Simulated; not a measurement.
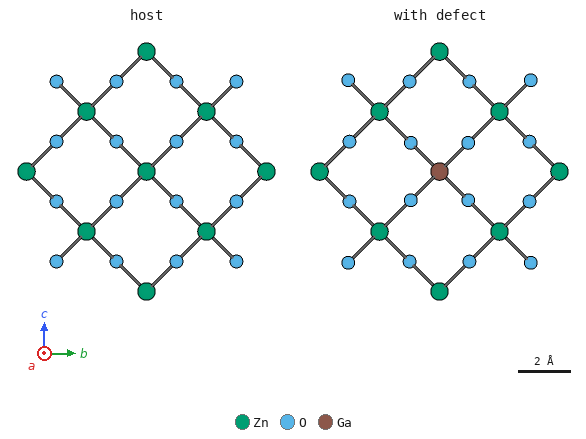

Left: perfect ZnO. Right: the same region with one point defect, after relaxing the atoms in a supercell of 16 sites. The picture is a ball-and-stick view of the atoms within 5.3 Å of one point, in a slice 4.2 Å thick across the line of sight, seen along the a axis.

Level of theory: DFT PBE, scalar-relativistic, plane waves, PAW. Settings: plane-wave cutoff 420 eV; k-point mesh 3 × 3 × 3; occupations gaussian; smearing width 0.01 eV; no spin polarisation. The cell is small and the k-mesh coarse, so the numbers are rough. A uniform background neutralises the charged cell. The axes drawn are those of the host's conventional cell.

What kind of defect was made?

Answer. A zinc atom is replaced by gallium.

The charge state of the cell is +1.

How does the lattice respond?

Answer. In the host the Zn atom has 4 O at 2.00 Å; the Ga atom ends with 4 O at 1.91 Å. Of the host's atoms, an oxygen atom moves furthest from its site, by 0.09 Å.

Wall-clock times with 16 atoms in the input, where recorded: PBE single point, 2.2 s; PBE relaxation, 6.8 s. They ran on 4 threads of Arm Neoverse V2. Each time covers all that its run computed. The machines were shared, and the program was a development build.
